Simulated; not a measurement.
Input structure:

```cif
data_structure
_symmetry_space_group_name_H-M 'I 4/m m m'
_symmetry_Int_Tables_number 139
_cell_length_a 3.1827
_cell_length_b 3.1827
_cell_length_c 8.3459
_cell_angle_alpha 90.000
_cell_angle_beta 90.000
_cell_angle_gamma 90.000
_cell_volume 84.54
loop_
_atom_site_label
_atom_site_type_symbol
_atom_site_symmetry_multiplicity
_atom_site_Wyckoff_symbol
_atom_site_fract_x
_atom_site_fract_y
_atom_site_fract_z
_atom_site_occupancy
Al1 Al 4 e 0.00000 0.00000 0.33833 1
Os1 Os 2 a 0.00000 0.00000 0.00000 1
```

**What would you see if this were drawn?**

The material is Al$_{2}$Os. The atoms follow space group I4/mmm (No. 139); the Bravais lattice is body-centred tetragonal. The cell has 6 atoms, namely 4 Al, 2 Os. Every Al atom has five Al and five Os (2.69 to 2.70 Å to Al, 2.62 to 2.82 Å to Os) as neighbours. Each Os has ten Al at 2.62 to 2.82 Å. The bonds build a three-dimensional framework.

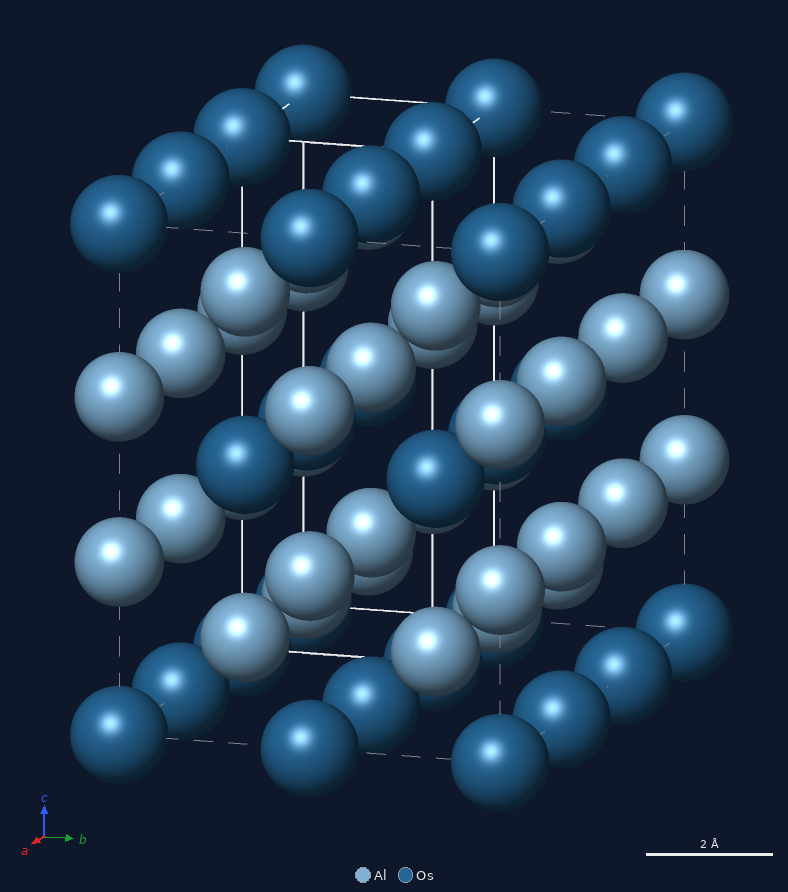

The crystal in a spheres-only representation, seen slightly off an axis. Shown are 3×2×1 repeats of the conventional unit cell, one of them outlined in solid lines.

The structure comes from a structure listed in the Materials Project. The geometry comes from a coarse first relaxation with DFT PBE, scalar-relativistic, plane waves, PAW.

Timing: the PBE cell relaxation behind this (3 atoms in its input) took 8.9 s on one thread of Arm Neoverse V1, with a peak memory of 0.33 GiB. The command was `dft run input.yaml --threads 1 --pin off --max-ram 2560MiB --backend cpu --events-out ev --progress --plain --runs-dir out`. The host was shared with other jobs. The program was a development build.
